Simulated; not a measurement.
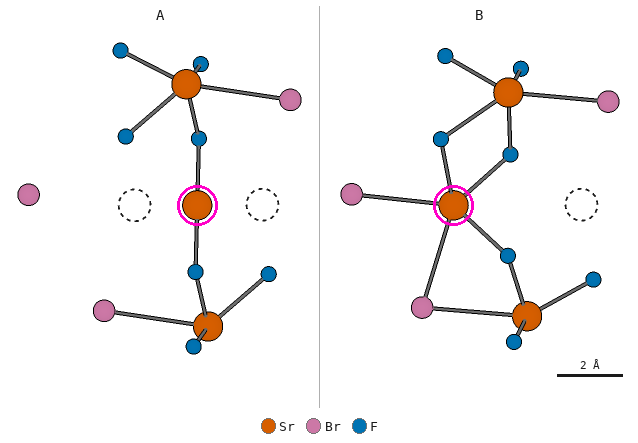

A vacancy jump of strontium in SrBrF (P4/nmm phase), in a cell of charge −2 (on a uniform background) with 23 atoms, whose images lie 8.5 Å apart. One frame is the relaxed vacancy; in the other the neighbouring Sr atom (ringed) was set half-way along its jump of 4.08 Å and all atoms were relaxed in the symmetry of that start. Dashed circles mark empty sites. A ball-and-stick model of the slice 3.8 Å thick through the jump, out to 5.2 Å from its middle, seen across the jump.

Theory: DFT PBE, scalar-relativistic, plane waves, PAW. (plane-wave cutoff 420 eV; k-point mesh 4 × 4 × 4; occupations gaussian; smearing width 0.05 eV; no spin polarisation; atoms relaxed in a fixed cell; force threshold 0.02 eV/Å).

**Which frame is the half-way one, and how far apart are the two in energy?**

Frame A is the half-way start after relaxation. It lies 1.76 eV above the relaxed vacancy. The atom stays half-way, on the straight line. The symmetry of the start was kept and can hold it there, so for a path with one hump at the middle this is the barrier or an upper bound to it. There it has 2 F as nearest neighbours, the closest at 2.21 Å. The gap on the mesh is 4.97 eV with the relaxed vacancy and 4.53 eV half-way.

Limits of the set-up: the periodic images lie only 8.5 Å apart, so the values are limited by the cell's size; the cell is charged, on a uniform background, and energies carry no finite-size correction.

Timing: of two of the runs behind this (PBE relaxation; inputs of 23 atoms), the shorter took 3.3 min of wall time and the longer 6.5 min, on 4 threads of Arm Neoverse V1. Launch command: `dft run input.yaml --threads 4 --pin off --max-ram 9216MiB --backend cpu --events-out ev --progress --plain --runs-dir out`. The hosts were shared, and the program was a development build.
